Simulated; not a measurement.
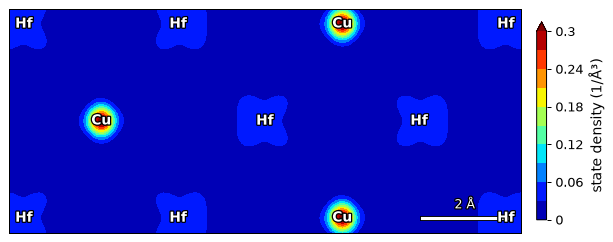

The picture shows: Hf2Cu. Density of the Kohn–Sham states from −0.25 to +0.25 eV about the Fermi level (the states at the Fermi level), scaled to one electron a cell: a map on the (110) plane of the conventional cell.

Space group I4/mmm; not relaxed (largest force 0.7 eV/Å); the calculation finds a residual pressure of about 2 GPa at this fixed cell.

Theory: DFT PBE, scalar-relativistic, plane waves, PAW.

The plotted fields are those of the smooth pseudo-waves, so they aren't physical inside the PAW spheres.

```
Hf Cu
1.0
     3.16950    0.00000    0.00000
     0.00000    3.16950    0.00000
     0.00000    0.00000   11.13330
Hf Cu
4 2
Direct
  0.00000 0.00000 0.34000
  0.50000 0.50000 0.84000
  0.50000 0.50000 0.16000
  0.00000 0.00000 0.66000
  0.00000 0.00000 0.00000
  0.50000 0.50000 0.50000
```

### Describe these states.

Löwdin projections on the PAW files' atomic orbitals give Hf 5d (80 %) and Hf 6s (10 %). In space (atomic cells sized by Bader volumes) the density divides as Hf about 65 % and Cu about 35 %. The two measures disagree here: the projection uses a minimal set of atomic orbitals, while the spatial cells share out diffuse density by volume.

Cost of the run: 35 s on 1 thread of Arm Neoverse N1, with other jobs on the host, peak memory 0.52 GiB.
